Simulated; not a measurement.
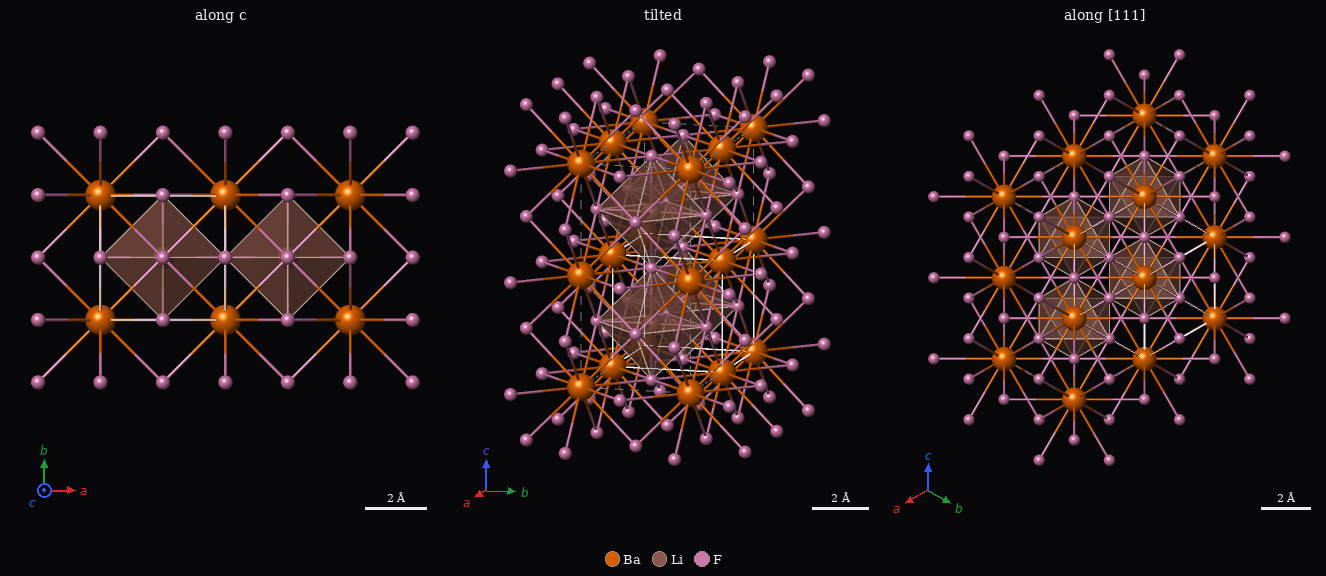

Crystal structure, polyhedral style, seen along the c axis, slightly off an axis and along [111]. A block of 2×1×2 cells is shown, with one conventional unit cell in solid outline. A few atoms beyond the faces are included. Cell: a = 4.114 Å, b = 4.114 Å, c = 4.114 Å, α = 90.00°, β = 90.00°, γ = 90.00°.

- It has the composition BaLiF3.
- Space group Pm-3m (No. 221), lattice primitive cubic.
- Among the common structure types it is cubic perovskite.
- Content of the cell: 1 Ba, 1 Li, 3 F (Z = 1).
- The polyhedra are LiF6 octahedra; they share corners.
- The coordination shell of Ba holds twelve F in a cuboctahedral arrangement at about 2.9 Å. Each Li atom is coordinated by six F in an octahedral arrangement at about 2.1 Å. Each F has four Ba and two Li in a distorted octahedral arrangement (about 2.9 Å to Ba, 2.1 Å to Li).
- The bonds build a three-dimensional framework.

The initial geometry was a structure listed in the Materials Project. The cell was then strained or its atoms displaced on purpose. It went into a calculation with the program.

Cost: the PBE single point behind this (5 atoms in its input) took 2.2 s on one thread of Arm Neoverse V1. The command was `dft run input.yaml --threads 1 --pin off --max-ram 2560MiB --backend cpu --events-out ev --progress --plain --runs-dir out`. The host was shared, so the time is rough. The program was a development build.
